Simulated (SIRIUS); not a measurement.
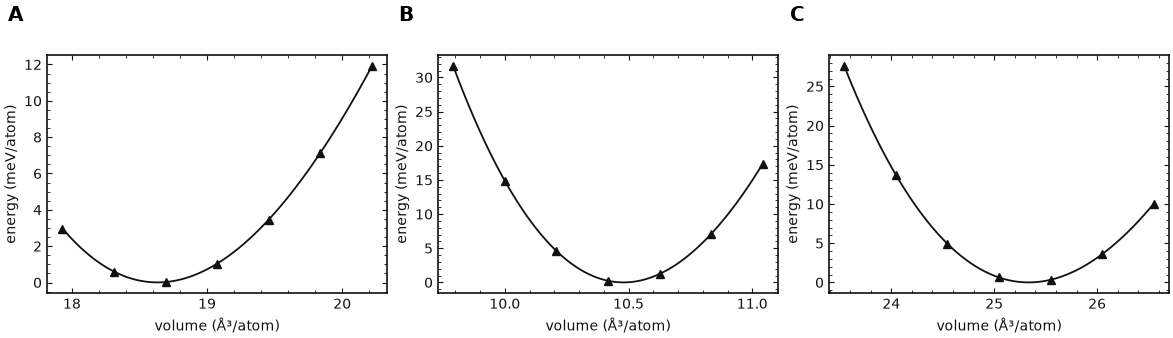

Each panel shows the energy against volume for one of these solids: AlN, F-43m (No. 216); HgS, F-43m (No. 216); KF, Fm-3m (No. 225).

Calculation (SIRIUS 7.10.0): plane-wave DFT, no spin polarisation; energies at scaled volumes of the given cell, shape and fractions fixed, counted from the fit's minimum, third-order Birch-Murnaghan fit. Level: PBEsol.

Match the panels to the solids.

A is KF (energy from 0.02 meV/atom to 11.90 meV/atom, V0 18.63 Å³/atom, B0 33.2 GPa); B is AlN (energy from 0.24 meV/atom to 31.63 meV/atom, V0 10.48 Å³/atom, B0 201 GPa); C is HgS (energy from 0.33 meV/atom to 27.56 meV/atom, V0 25.33 Å³/atom, B0 60.4 GPa).

For HgS, limits of the calculation: spin-orbit coupling left out, heavy elements.

Cost: 3 timed runs behind this (PBEsol equation of state; inputs of 2 atoms) took 2.3 to 5.9 min of wall time each, on one thread of Arm Neoverse V1 or Arm Neoverse V2. The hosts were shared with other jobs.
